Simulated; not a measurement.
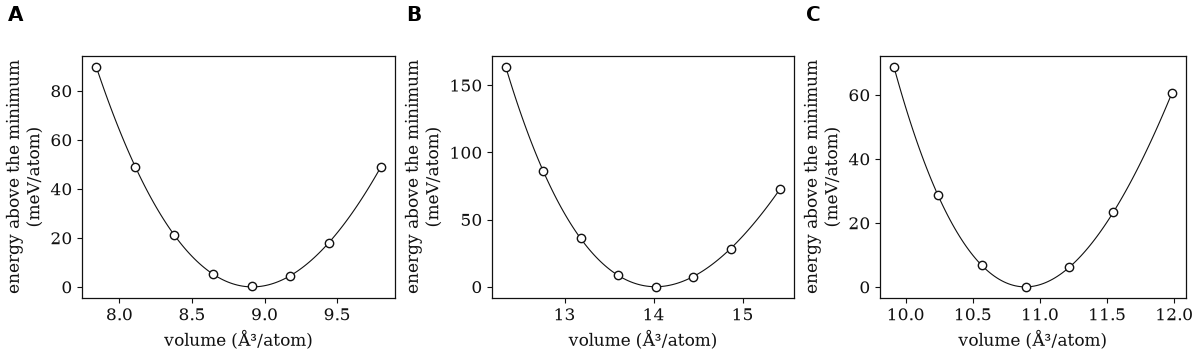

Each panel shows the energy above the minimum against volume for one of these solids: Co, P6_3/mmc (No. 194); CrN, Fm-3m (No. 225); FePt, P4/mmm (No. 123).

Method: third-order Birch-Murnaghan fit to density functional energies at scaled volumes of the given relaxed cell, shape and atoms relaxed at each volume (as far as symmetry leaves them free); energies count from the fitted minimum; plane waves with PAW datasets, Γ-centred k mesh. Level: PBE, collinear spin. The state reached is ferromagnetic.

Match the panels to the solids.

Answer. A is CrN (energy above the minimum from 0.2 meV/atom to 89.7 meV/atom, V0 8.916 Å³/atom, B0 197 GPa); B is FePt (energy above the minimum from −0.1 meV/atom to 163.5 meV/atom, V0 14.02 Å³/atom, B0 202 GPa); C is Co (energy above the minimum from 0.1 meV/atom to 68.7 meV/atom, V0 10.89 Å³/atom, B0 211 GPa).

For CrN, limits of the calculation: another magnetic order may lie lower.

Cost: 23 of the runs behind this (inputs of 2 to 4 atoms) took 9.7 s to 5.8 min of wall time each (median 54 s), on one thread of Arm Neoverse V1 or Arm Neoverse V2. The hosts were shared with other jobs. The program was a development build.
